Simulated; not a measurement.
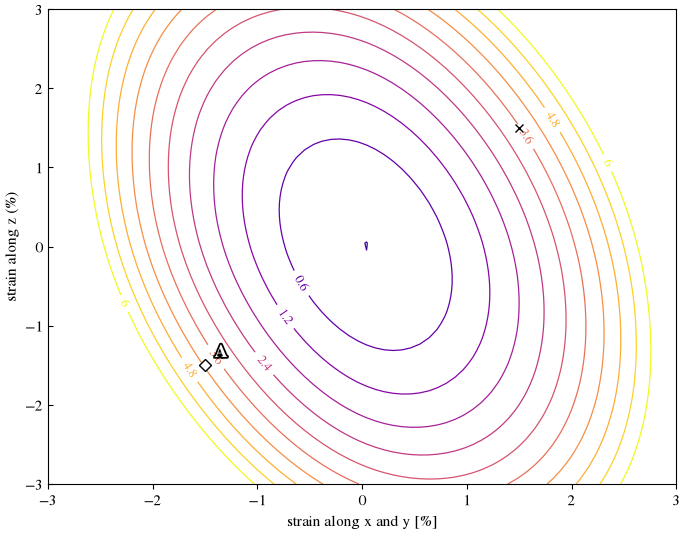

Li2Se (Fm-3m, No. 225; 3 atoms in the cell). The cell is strained homogeneously, by one strain along x and y and another along z, with fractional coordinates fixed (x, y and z along the cube axes). The first coordinate is: strain along x and y; the second: strain along z. Grid: 5 × 5 points. At 1 point there is no value. Energies: meV/atom, counted from the lowest grid point. The reference cell is the one listed in the database, not relaxed at this level. The calculation used DFT PBE, scalar-relativistic, plane waves, PAW. Settings: cutoff 420 eV, k-mesh 8×8×8, gaussian smearing 0.05 eV, no spin polarisation.

Drawn: contour lines labelled in meV/atom (none above 6), crosses at grid points without a value, the point A. Between grid points the surface is interpolated.

> Which way does the force act at A, and how strong is it?

A, at strain along x and y = −1.5 %, strain along z = −1.5 %, is not a stationary point. The computed force is 3.7 meV/atom for each 1 % towards larger values of strain along x and y and 1.9 meV/atom for each 1 % towards larger values of strain along z.
